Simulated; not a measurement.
System: BaTiO3, space group Amm2 (No. 38), 10 atoms in the cell, a database entry, rescaled.

```yaml
crystal:
  lattice:
    - [-4.02515, -2.85947, 2.86603]
    - [-4.02515, 2.85947, -2.86603]
    - [0.00000, 2.85947, 2.86603]
  atoms:
    - { symbol: Ba, position: [0.00000, 0.00000, 0.00000] }
    - { symbol: Ba, position: [0.50000, 0.50000, 0.00000] }
    - { symbol: Ti, position: [0.00500, 0.49500, 0.51000] }
    - { symbol: Ti, position: [0.50500, 0.99500, 0.51000] }
    - { symbol: O, position: [0.24500, 0.75500, 0.49000] }
    - { symbol: O, position: [0.74500, 0.25500, 0.49000] }
    - { symbol: O, position: [0.24200, 0.25800, 0.49000] }
    - { symbol: O, position: [0.74200, 0.75800, 0.49000] }
    - { symbol: O, position: [0.49500, 0.00500, 0.98400] }
    - { symbol: O, position: [0.99500, 0.50500, 0.98400] }
```

Level of theory: DFT with r2SCAN, PAW plane waves, no spin polarisation, 5×5×6 k mesh, 500 eV cutoff, Gaussian smearing of 0.15 eV.

What will the density of states look like?

There is a gap; over the k points computed it is 2.29 eV. By projected weight, the top eV of the valence band is O almost alone; the bottom eV of the conduction band is Ti (90 %) and O (10 %). The upper group of valence states starts about 4.2 eV under the valence-band top (which lies at −1.2 eV on this axis), with a gap beneath it; it holds about 36 electrons a cell. The tallest peak in the window is at −11.2 eV; by projected weight it is Ba almost alone.

The atoms aren't at rest in this cell (largest force 0.4 eV/Å), so the relaxed material can differ.

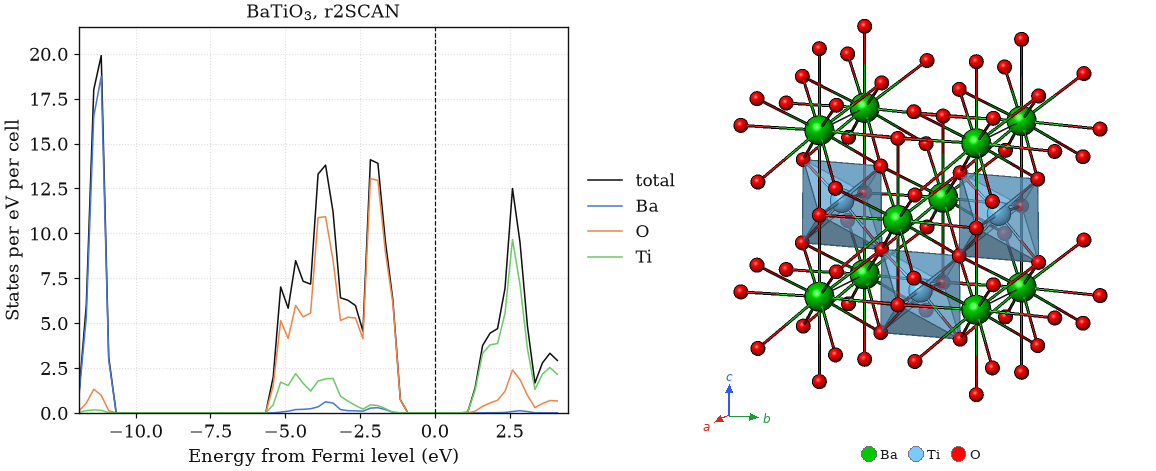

Density of states, beside the structure. Energies are counted from the Fermi level. The partial curves are projected on Löwdin-orthogonalised atomic shells.

Cost: the run behind this (10 atoms in its input) took 62 s on one thread (processor not recorded). The program was a development build.
